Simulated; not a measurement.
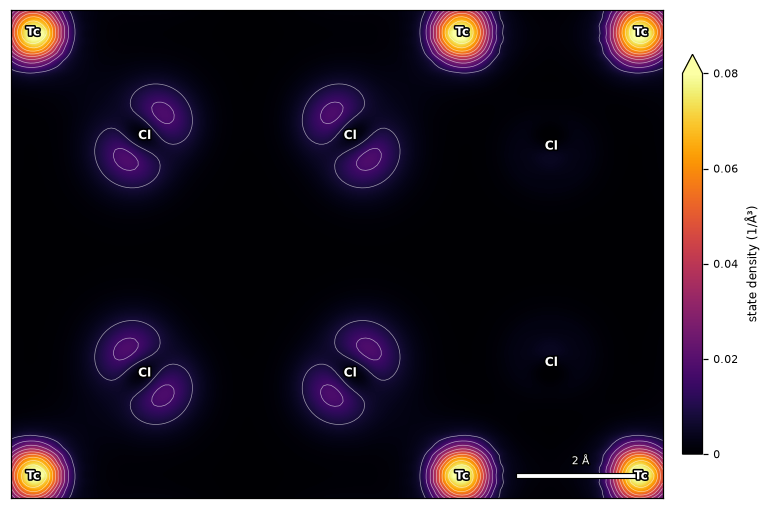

TcCl$_{3}$. Density of the Kohn–Sham states from −1.2 to 0.0 eV about the Fermi level (the filled states just under the Fermi level), scaled to one electron a cell: a map on the (101̄) plane of the conventional cell.

Space group C2/m; not relaxed (largest force 0.6 eV/Å).

These are results of an electronic-structure code, DFT PBE, scalar-relativistic, plane waves, PAW, not measurements.

In a PAW calculation such maps are meaningful between the atoms, not at the nuclei.

The calculation's input:

```
crystal:
  lattice:
    - [2.993, -4.8625, 0.0]
    - [2.993, 4.8625, 0.0]
    - [-1.9845456279, 0.0, 5.8674708905]
  atoms:
    - { symbol: Tc, position: [0.85292, 0.14708, 0.0] }
    - { symbol: Tc, position: [0.14708, 0.85292, 0.0] }
    - { symbol: Cl, position: [0.2495, 0.2495, 0.2624] }
    - { symbol: Cl, position: [0.7505, 0.7505, 0.7376] }
    - { symbol: Cl, position: [0.5718, 0.91, 0.2247] }
    - { symbol: Cl, position: [0.09, 0.4282, 0.7753] }
    - { symbol: Cl, position: [0.4282, 0.09, 0.7753] }
    - { symbol: Cl, position: [0.91, 0.5718, 0.2247] }
basis:
  ecutwfc: 600
  fft_grid_basis: typed
kpoints:
  mp_grid: { grid: [6, 6, 4] }
hamiltonian:
  xc: pbe
  pseudopotentials: { kind: paw }
scf:
  occupations: { method: gaussian, width: 0.05 }
  n_extra_bands: 8
output:
  forces: true
  stress: false
  eigenvalues: true
  bader: false
  write_density: false
  volumetric_format: npy
  band_densities:
    - { e_range: [-0.25, 0.25] }
    - { e_range: [-1.2, 0.0] }
    - { e_range: [0.0, 1.2] }
    - { e_range: [0.59, 2.82] }
    - { e_range: [-0.95, 0.27] }
    - { e_range: [-1.9, -1.36] }
    - { e_range: [-6.71, -2.2] }
  dos:
    e_range: [-30, 8]
    de: 0.02
    method: { smearing: { sigma: 0.03, scheme: gaussian } }
    projected: { site_lists: { Cl: [Cl], Tc: [Tc] } }
checkpoint:
  read: start.run
  write: ck
  compress: false
  write_wavefunctions: false
  write_every: 100000
```

Launched as:

```sh
dft run input.yaml --threads 2 --pin off --max-ram 4096MiB --backend cpu --events-out ev --progress --plain --runs-dir out
```

The picture shows the conventional cell (a = 5.99 Å, b = 9.72 Å, c = 6.19 Å, α = 90.00°, β = 108.69°, γ = 90.00°).

What is the character of these states?

Answer. Projected on a minimal set of atomic orbitals (Löwdin), they are Tc 4d (75 %) and Cl 3p (20 %).
- In space (atomic cells sized by Bader volumes) the density divides as Tc about 65 % and Cl about 35 %.
- It nearly vanishes midway along the shortest Cl–Tc contact.
- It nearly vanishes midway along the shortest Tc–Tc contact.
- Little of the density lies between the atoms' surroundings.

Of two timed runs behind this (inputs of 8 atoms), the shorter took 53 s of wall time and the longer 86 s, on 2 threads of Arm Neoverse N1. The hosts were shared with other jobs. The program was a development build.
